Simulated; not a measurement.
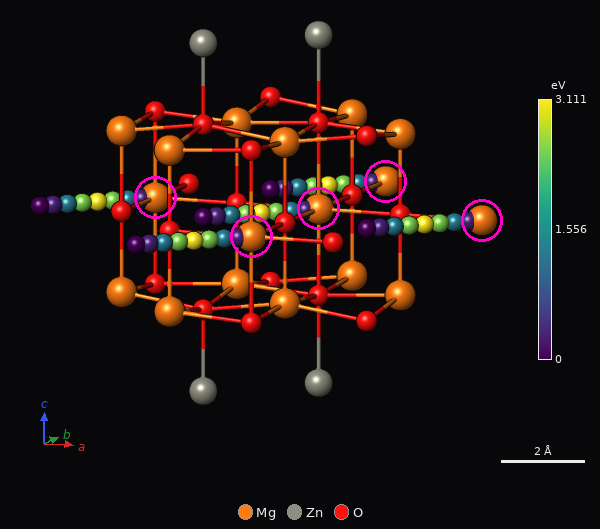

NEB run on a defect cell of composition Mg5Zn2O8 (cell charge −2) with a Mg vacancy (15 atoms in the cell). Images are numbered from 0 (start) to 8 (end). The start is drawn whole; smaller spheres mark the moving atoms (Mg) in the later images, joined by lines and coloured by the energy of the image relative to the start. A ball-and-stick model of the atoms within 4.5 Å of the middle of the path, seen slightly off an axis. The moving atom is ringed, with any periodic copies. Bonds to atoms that aren't drawn are left out.

Method: DFT PBE, scalar-relativistic, plane waves, PAW. Settings: plane-wave cutoff 420 eV; k-point mesh 6 × 6 × 4; Gaussian smearing 0.05 eV; 7 movable images; no climbing image; force threshold 0.05 eV/Å; iteration limit 5.

Question: What moves, how far, and at what cost in energy?

Answer: It is a vacancy jump: a nearby atom moves into the empty site and leaves its own site empty. A Mg atom travels furthest, 3.02 Å from end to end, along [−1 −1 0], on a straight line. At the highest image its nearest neighbour (O) is 1.76 Å away, against 2.12 Å at the start, and the surrounding atoms stand up to 0.25 Å off the mean of their end positions. The barrier is about 3.11 eV in both directions, with image 4 at the top; the ends have the same energy. The band converged in 5 iterations. The largest component of the band force went from 12 to 0.045 eV/Å. No image climbed, so unless symmetry puts the highest image on the saddle point, the true maximum along this path can be higher.

Limits of the set-up: the periodic images lie only 4.3 Å apart, so the values are limited by the cell's size; the cell is charged, on a uniform background, and energies carry no finite-size correction.

The run took 14 min on 4 threads of Arm Neoverse V2 (shared host), peak memory 3.9 GiB.
